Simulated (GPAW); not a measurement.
# Ni (Fm-3m) in GPAW: a series of runs

The runs below take Ni through relaxation of cell and atoms, single point, with BLYP+D4, PBE.

All numbers are computed with GPAW 26.7.0; they aren't measurements. Logs are shortened: lines on timing, memory, paths and dates and some standing lists are left out, and cuts for length are marked. The log counts tension as positive stress, the text compression.

## (1) The crystal as given

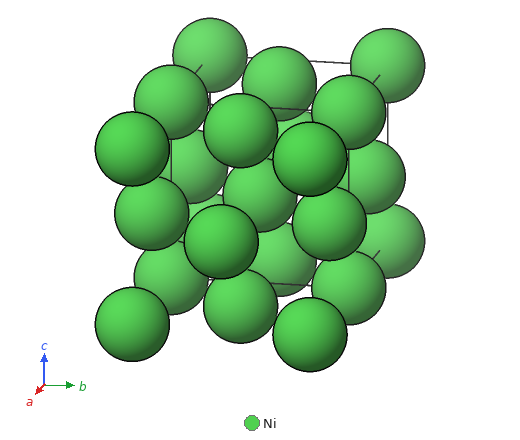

The structure, seen slightly off an axis (nickel green).

## (2) Relaxation of cell and atoms, BLYP+D4, collinear spin, ferromagnetic start

File run.py:

```python
from ase.calculators.mixing import SumCalculator
from ase.filters import FrechetCellFilter
from ase.io import read, write
from ase.optimize import BFGS
from dftd4.ase import DFTD4
from gpaw import GPAW, PW, setup_paths

setup_paths.insert(0, '.')

atoms = read('POSCAR')
atoms.set_initial_magnetic_moments([1.0])

calc = GPAW(mode=PW(600),
            xc='BLYP',
            kpts={'size': (13, 13, 13), 'gamma': True},
            occupations={'name': 'fermi-dirac', 'width': 0.05},
            nbands=17,
            convergence={'density': 1e-05, 'forces': 0.0001},
            eigensolver='davidson',
            maxiter=150,
            txt='gpaw.txt')
atoms.calc = SumCalculator([calc, DFTD4(method='blyp')])
opt = BFGS(FrechetCellFilter(atoms), trajectory='relax.traj', logfile='-')
done = opt.run(fmax=0.01, steps=60)
calc.write('gs.gpw')
write('result.traj', atoms)
print('Converged:', done)
print('Cell:', atoms.cell.cellpar().round(4))
print('Volume:', round(atoms.get_volume(), 4))
print(atoms.get_scaled_positions().round(5))
```

File POSCAR:

```
Ni
1.0
    0.0000000000      1.7375729330      1.7375729330
    1.7375729330      0.0000000000      1.7375729330
    1.7375729330      1.7375729330      0.0000000000
Ni
1
Direct
    0.0000000000      0.0000000000      0.0000000000
```

Potentials or basis: PAW data sets generated in the run's folder for this functional, pw.

On the command line:

```console
gpaw-setup -f BLYP Ni
OMP_NUM_THREADS=1 python run.py
```

gpaw.txt:

```text
__  _  _
 | _ |_)|_||  |
 |__||  | ||/\| - 26.7.0

Input parameters:
  mode=PW(ecut=600.0),
  convergence={'density': 1e-05, 'forces': 0.0001},
  eigensolver=Davidson(niter=2),
  kpts=MonkhorstPack(size=(13, 13, 13), gamma=True),
  maxiter=150,
  nbands=17,
  occupations=Occupations(name='fermi-dirac', width=0.05),
  xc=XC(name='BLYP')

Diagonalizing LCAO Hamiltonian
Converting LCAO to pw mode

       Ni

Atoms  # Å, Bohr magnetons
|   | symbol |        x |        y |        z |    initial magnetic moments |
|---|--------|----------|----------|----------|-----------------------------|
| 0 |     Ni | 0.000000 | 0.000000 | 0.000000 | ( 0.0000,  0.0000,  1.0000) |

Unit cell  # Å
| periodic |        x |        y |        z |  lengths |    angles |
|----------|----------|----------|----------|----------|-----------|
|      yes | 0.000000 | 1.737573 | 1.737573 | 2.457299 | 60.000000 |
|      yes | 1.737573 | 0.000000 | 1.737573 | 2.457299 | 60.000000 |
|      yes | 1.737573 | 1.737573 | 0.000000 | 2.457299 | 60.000000 |

Number of symmetries: 48
Symmetry operations  # r_c * U_cc + t_c -> r_c
|    | kind |            matrix            |
|----|------|------------------------------|
|  0 |  σ   |  1, 0, 0,  1, 0,-1,  1,-1, 0 |
|  1 |  C2  |  1, 0, 0,  1,-1, 0,  1, 0,-1 |
|  2 |  E   |  1, 0, 0,  0, 1, 0,  0, 0, 1 |
|  3 |  σ   |  1, 0, 0,  0, 0, 1,  0, 1, 0 |
|  4 |  C4  |  1, 0,-1,  1, 0, 0,  1,-1, 0 |
|  5 |  S6  |  1, 0,-1,  1,-1, 0,  1, 0, 0 |
|  6 |  σ   |  1, 0,-1,  0, 1,-1,  0, 0,-1 |
|  7 |  C3  |  1, 0,-1,  0, 0,-1,  0, 1,-1 |
|  8 |  S6  |  1,-1, 0,  1, 0, 0,  1, 0,-1 |
|  9 |  C4  |  1,-1, 0,  1, 0,-1,  1, 0, 0 |
| 10 |  C3  |  1,-1, 0,  0,-1, 1,  0,-1, 0 |
| 11 |  σ   |  1,-1, 0,  0,-1, 0,  0,-1, 1 |
| 12 |  σ   |  0, 1, 0,  1, 0, 0,  0, 0, 1 |
| 13 |  C4  |  0, 1, 0,  0, 1,-1, -1, 1, 0 |
[... 136 lines left out ...]
convergence criteria:
- Maximum integral of absolute [dens]ity change: 1e-05 electrons / valence electron
- Maximum change in the atomic [forces] across last 2 cycles: 0.0001 eV/Ang OR
Maximum error relative to the maximum force is below inf
- Maximum [total energy] change in last 3 cyles: 0.0005 eV / valence electron
- Maximum integral of absolute [eigenst]ate change: 4e-08 eV^2 / valence electron
maximum number of iterations: 150

SCF iterations
|iter     | |      energy | eigst |  dens |force |  magmom |
|---------|-|-------------|-------|-------|------|---------|
|iter:   1| |   -6.186545 | -0.08 |       |      |  +1.0009|
|iter:   2| |   -6.190872 | -1.35 | -1.36 |      |  +0.9828|
|iter:   3| |   -6.240310 | -2.62 | -1.42 |      |  +0.8061|
|iter:   4| |   -6.255262 | -3.17 | -1.70 |      |  +0.6303|
|iter:   5| |   -6.255443 | -4.93 | -3.00 |      |  +0.6292|
|iter:   6| |   -6.255577c| -5.69 | -3.23 |      |  +0.6234|
|iter:   7| |   -6.255568c| -6.63 | -3.40 |      |  +0.6224|
|iter:   8| |   -6.255575c| -7.61c| -4.04 |      |  +0.6228|
|iter:   9| |   -6.255578c| -8.37c| -4.50 |      |  +0.6229|
|iter:  10| |   -6.255579c| -8.74c| -5.09c|      |  +0.6229|
|iter:  11| |   -6.255579c|-10.00c| -5.38c|-23.90c|  +0.6229|

Converged in 11 steps
Energy contributions relative to reference atoms: (reference = -41377.523449)

Energy contributions:
  Kinetic:          12.404891
  Coulomb:          -9.562312
  Zero:              0.042227
  External:          0.000000
  Xc:               -9.134494
  Entropy:          -0.011782
  Spinorbit:         0.000000
  ----------------------------
  Free energy:      -6.261470
  Extrapolated:     -6.255579
[... 35 lines left out ...]
Stress tensor  # eV/Ang^3
|         x |         y |         z |
|-----------|-----------|-----------|
| -0.121138 | -0.000000 |  0.000000 |
| -0.000000 | -0.121138 |  0.000000 |
|  0.000000 |  0.000000 | -0.121138 |

Forces  # eV/Ang
|        x |        y |        z |
|----------|----------|----------|
| -0.00000 | -0.00000 | -0.00000 |  # Ni   0

Interpolating wave functions to new cell

       Ni

Atoms  # Å, Bohr magnetons
|   | symbol |         x |         y |        z |    initial magnetic moments |
|---|--------|-----------|-----------|----------|-----------------------------|
| 0 |     Ni | -0.000000 | -0.000000 | 0.000000 | ( 0.0000,  0.0000,  0.6538) |

Unit cell  # Å
| periodic |        x |         y |        z |  lengths |    angles |
|----------|----------|-----------|----------|----------|-----------|
|      yes | 0.000000 |  1.746769 | 1.746769 | 2.470305 | 60.000000 |
|      yes | 1.746769 | -0.000000 | 1.746769 | 2.470305 | 60.000000 |
|      yes | 1.746769 |  1.746769 | 0.000000 | 2.470305 | 60.000000 |

Number of symmetries: 48
Symmetry operations  # r_c * U_cc + t_c -> r_c
|    | kind |            matrix            |
|----|------|------------------------------|
|  0 |  σ   |  1, 0, 0,  1, 0,-1,  1,-1, 0 |
|  1 |  C2  |  1, 0, 0,  1,-1, 0,  1, 0,-1 |
|  2 |  E   |  1, 0, 0,  0, 1, 0,  0, 0, 1 |
|  3 |  σ   |  1, 0, 0,  0, 0, 1,  0, 1, 0 |
|  4 |  C4  |  1, 0,-1,  1, 0, 0,  1,-1, 0 |
|  5 |  S6  |  1, 0,-1,  1,-1, 0,  1, 0, 0 |
|  6 |  σ   |  1, 0,-1,  0, 1,-1,  0, 0,-1 |
|  7 |  C3  |  1, 0,-1,  0, 0,-1,  0, 1,-1 |
|  8 |  S6  |  1,-1, 0,  1, 0, 0,  1, 0,-1 |
|  9 |  C4  |  1,-1, 0,  1, 0,-1,  1, 0, 0 |
| 10 |  C3  |  1,-1, 0,  0,-1, 1,  0,-1, 0 |
| 11 |  σ   |  1,-1, 0,  0,-1, 0,  0,-1, 1 |
| 12 |  σ   |  0, 1, 0,  1, 0, 0,  0, 0, 1 |
| 13 |  C4  |  0, 1, 0,  0, 1,-1, -1, 1, 0 |
[... 136 lines left out ...]
convergence criteria:
- Maximum integral of absolute [dens]ity change: 1e-05 electrons / valence electron
- Maximum change in the atomic [forces] across last 2 cycles: 0.0001 eV/Ang OR
Maximum error relative to the maximum force is below inf
- Maximum [total energy] change in last 3 cyles: 0.0005 eV / valence electron
- Maximum integral of absolute [eigenst]ate change: 4e-08 eV^2 / valence electron
maximum number of iterations: 150

SCF iterations
|iter     | |      energy | eigst |  dens |force |  magmom |
|---------|-|-------------|-------|-------|------|---------|
|iter:   1| |   -6.276921 |       |       |      |  +0.6229|
|iter:   2| |   -6.275558 | -5.02 | -2.20 |      |  +0.6226|
|iter:   3| |   -6.273542c| -4.89 | -2.29 |      |  +0.6220|
|iter:   4| |   -6.273560c| -5.66 | -2.96 |      |  +0.6224|
|iter:   5| |   -6.273615c| -5.13 | -3.10 |      |  +0.6233|
|iter:   6| |   -6.273616c| -6.86 | -3.87 |      |  +0.6235|
|iter:   7| |   -6.273616c| -7.96c| -3.97 |      |  +0.6238|
|iter:   8| |   -6.273616c| -9.60c| -4.72 |      |  +0.6238|
|iter:   9| |   -6.273616c|-10.01c| -4.84 |      |  +0.6238|
|iter:  10| |   -6.273616c|-11.92c| -6.15c|      |  +0.6238|
|iter:  11| |   -6.273616c|-13.06c| -6.85c|-25.75c|  +0.6238|

Converged in 11 steps
Energy contributions relative to reference atoms: (reference = -41377.523449)

Energy contributions:
  Kinetic:          11.597793
  Coulomb:          -8.926327
  Zero:              0.045732
  External:          0.000000
  Xc:               -8.984791
  Entropy:          -0.012048
  Spinorbit:         0.000000
  ----------------------------
  Free energy:      -6.279641
  Extrapolated:     -6.273616
[... 35 lines left out ...]
Stress tensor  # eV/Ang^3
|         x |         y |         z |
|-----------|-----------|-----------|
| -0.095846 | -0.000000 |  0.000000 |
| -0.000000 | -0.095846 |  0.000000 |
|  0.000000 |  0.000000 | -0.095846 |

Forces  # eV/Ang
|        x |       y |       z |
|----------|---------|---------|
| -0.00000 | 0.00000 | 0.00000 |  # Ni   0

Interpolating wave functions to new cell

       Ni

Atoms  # Å, Bohr magnetons
|   | symbol |        x |         y |         z |    initial magnetic moments |
|---|--------|----------|-----------|-----------|-----------------------------|
| 0 |     Ni | 0.000000 | -0.000000 | -0.000000 | ( 0.0000,  0.0000,  0.6558) |

Unit cell  # Å
| periodic |         x |         y |         z |  lengths |    angles |
|----------|-----------|-----------|-----------|----------|-----------|
|      yes | -0.000000 |  1.751966 |  1.751966 | 2.477654 | 60.000000 |
|      yes |  1.751966 | -0.000000 |  1.751966 | 2.477654 | 60.000000 |
|      yes |  1.751966 |  1.751966 | -0.000000 | 2.477654 | 60.000000 |

Number of symmetries: 48
Symmetry operations  # r_c * U_cc + t_c -> r_c
|    | kind |            matrix            |
|----|------|------------------------------|
|  0 |  σ   |  1, 0, 0,  1, 0,-1,  1,-1, 0 |
|  1 |  C2  |  1, 0, 0,  1,-1, 0,  1, 0,-1 |
|  2 |  E   |  1, 0, 0,  0, 1, 0,  0, 0, 1 |
|  3 |  σ   |  1, 0, 0,  0, 0, 1,  0, 1, 0 |
|  4 |  C4  |  1, 0,-1,  1, 0, 0,  1,-1, 0 |
|  5 |  S6  |  1, 0,-1,  1,-1, 0,  1, 0, 0 |
|  6 |  σ   |  1, 0,-1,  0, 1,-1,  0, 0,-1 |
|  7 |  C3  |  1, 0,-1,  0, 0,-1,  0, 1,-1 |
|  8 |  S6  |  1,-1, 0,  1, 0, 0,  1, 0,-1 |
|  9 |  C4  |  1,-1, 0,  1, 0,-1,  1, 0, 0 |
| 10 |  C3  |  1,-1, 0,  0,-1, 1,  0,-1, 0 |
| 11 |  σ   |  1,-1, 0,  0,-1, 0,  0,-1, 1 |
| 12 |  σ   |  0, 1, 0,  1, 0, 0,  0, 0, 1 |
| 13 |  C4  |  0, 1, 0,  0, 1,-1, -1, 1, 0 |
[... 136 lines left out ...]
convergence criteria:
- Maximum integral of absolute [dens]ity change: 1e-05 electrons / valence electron
- Maximum change in the atomic [forces] across last 2 cycles: 0.0001 eV/Ang OR
Maximum error relative to the maximum force is below inf
- Maximum [total energy] change in last 3 cyles: 0.0005 eV / valence electron
- Maximum integral of absolute [eigenst]ate change: 4e-08 eV^2 / valence electron
maximum number of iterations: 150

SCF iterations
|iter     | |      energy | eigst |  dens |force |  magmom |
|---------|-|-------------|-------|-------|------|---------|
|iter:   1| |   -6.283123 |       |       |      |  +0.6238|
|iter:   2| |   -6.282680 | -5.32 | -2.44 |      |  +0.6236|
|iter:   3| |   -6.282037c| -5.36 | -2.53 |      |  +0.6233|
|iter:   4| |   -6.282042c| -6.17 | -3.21 |      |  +0.6235|
|iter:   5| |   -6.282060c| -5.62 | -3.34 |      |  +0.6240|
|iter:   6| |   -6.282061c| -7.34 | -4.11 |      |  +0.6241|
|iter:   7| |   -6.282061c| -8.43c| -4.21 |      |  +0.6243|
|iter:   8| |   -6.282061c|-10.08c| -4.96 |      |  +0.6243|
|iter:   9| |   -6.282061c|-10.47c| -5.07c|      |  +0.6243|
|iter:  10| |   -6.282061c|-12.37c| -6.40c|-25.78c|  +0.6243|

Converged in 10 steps
Energy contributions relative to reference atoms: (reference = -41377.523449)

Energy contributions:
  Kinetic:          11.162095
  Coulomb:          -8.582874
  Zero:              0.047635
  External:          0.000000
  Xc:               -8.902818
  Entropy:          -0.012199
  Spinorbit:         0.000000
  ----------------------------
  Free energy:      -6.288160
  Extrapolated:     -6.282061
[... 35 lines left out ...]
Stress tensor  # eV/Ang^3
|         x |         y |         z |
|-----------|-----------|-----------|
| -0.082401 | -0.000000 | -0.000000 |
| -0.000000 | -0.082401 | -0.000000 |
| -0.000000 | -0.000000 | -0.082401 |

Forces  # eV/Ang
|        x |       y |        z |
|----------|---------|----------|
| -0.00000 | 0.00000 | -0.00000 |  # Ni   0

# Writing to gs.gpw (mode='')
```

It took 44 s on 1 thread of Intel Xeon Platinum 8488C (Sapphire Rapids), shared host; peak memory 0.17 GiB.

Results:

```yaml
Free_energy: -7.1813 eV
Relaxed_volume: 10.75 Å³/atom
Relaxed_cell: a = 2.478 Å, b = 2.478 Å, c = 2.478 Å, α = 60.00°, β = 60.00°, γ = 60.00°
Space_group_after_relaxing: Fm-3m (No. 225)
Energy_gained_by_relaxing: 4.4 meV/atom
Ionic_steps: 3
Pressure_after_relaxing: 0.1 GPa
Band_gap_on_the_k_mesh: none (metal or under the smearing width)
Net_moment: 0.62 μB per cell
Site_moments: Ni +0.66 μB
Dispersion_energy_per_atom: -0.893 eV
```

The path:
```tsv
step	energy change (eV)	largest force (eV/Å)	pressure (GPa)	volume (Å³)
1	0.0000	0.0000	5.64	10.49
2	-0.0039	0.0000	2.00	10.66
3	-0.0044	0.0000	0.07	10.75
```

Final structure:
```
Ni
1.0
     0.00000    1.75197    1.75197
     1.75197    0.00000    1.75197
     1.75197    1.75197    0.00000
Ni
1
Direct
  0.00000 0.00000 0.00000
```

Caveat: each step starts from the last one's moments, so a moment once lost doesn't come back; the stock nickel data set gives pressures a few GPa off other programs; the grids may change between steps. Zero-point motion and thermal expansion aren't in these numbers.

## (3) Single point, PBE, collinear spin, ferromagnetic start

File run.py:

```python
from ase.dft.bandgap import bandgap
from ase.io import read, write
from ase.units import GPa
from gpaw import GPAW, PW

atoms = read('Ni.xyz')
atoms.set_initial_magnetic_moments([1.0])

calc = GPAW(mode=PW(600),
            xc='PBE',
            kpts={'size': (13, 13, 13), 'gamma': True},
            occupations={'name': 'methfessel-paxton', 'order': 0, 'width': 0.027000000000000003},
            nbands=17,
            convergence={'density': 1e-05, 'energy': 1e-05},
            maxiter=150,
            txt='gpaw.txt')
atoms.calc = calc
energy = atoms.get_potential_energy()
forces = atoms.get_forces()
stress = atoms.get_stress()
calc.write('gs.gpw')
write('result.traj', atoms)
print(f'Energy: {energy:.6f} eV')
print('Forces (eV/A):')
print(forces.round(4))
print('Stress (GPa):', (stress / GPa).round(3))
print('Moments:', calc.get_magnetic_moments().round(3))
print('Fermi level:', round(calc.get_fermi_level(), 4), 'eV')
print(f'Gap: {bandgap(calc)[0]:.4f} eV, direct: {bandgap(calc, direct=True)[0]:.4f} eV')
```

File Ni.xyz:

```xyz
1
Lattice="0.0000000000 1.7375729330 1.7375729330 1.7375729330 0.0000000000 1.7375729330 1.7375729330 1.7375729330 0.0000000000" Properties=species:S:1:pos:R:3 pbc="T T T"
Ni     0.0000000000      0.0000000000      0.0000000000
```

Potentials or basis: GPAW PAW data sets (gpaw-data 1.2.1), pw.

On the command line:

```console
OMP_NUM_THREADS=1 python run.py
```

Wall time 16 s (1 thread of Intel Xeon Platinum 8488C (Sapphire Rapids), shared host); peak memory 0.15 GiB.

Results (log left out):

| Property | Result |
| --- | --- |
| Free energy | -7.2759 eV |
| Pressure | 10.5 GPa |
| Band gap on the k mesh | none (metal or under the smearing width) |
| Net moment | 0.64 μB per cell |
| Site moments | Ni +0.68 μB |

Levels at points of the mesh, in eV from the Fermi level:
Spin up:
| k point | band 6 | band 7 | band 8 | band 9 | band 10 | band 11 |
| --- | --- | --- | --- | --- | --- | --- |
| (0.00, 0.00, 0.00) | -2.63 | -2.63 | -1.35 | -1.35 | 23.92 | 27.86 |
Spin down:
```
           k point  band 5  band 6  band 7  band 8  band 9  band 10  band 11  band 12
(0.00, 0.00, 0.00)   -1.84   -1.84   -1.84   -0.75   -0.75    23.73    27.83    27.83
```

Caveat: the stock nickel data set gives pressures a few GPa off other programs.

(Part 1 of 2 ends here.)
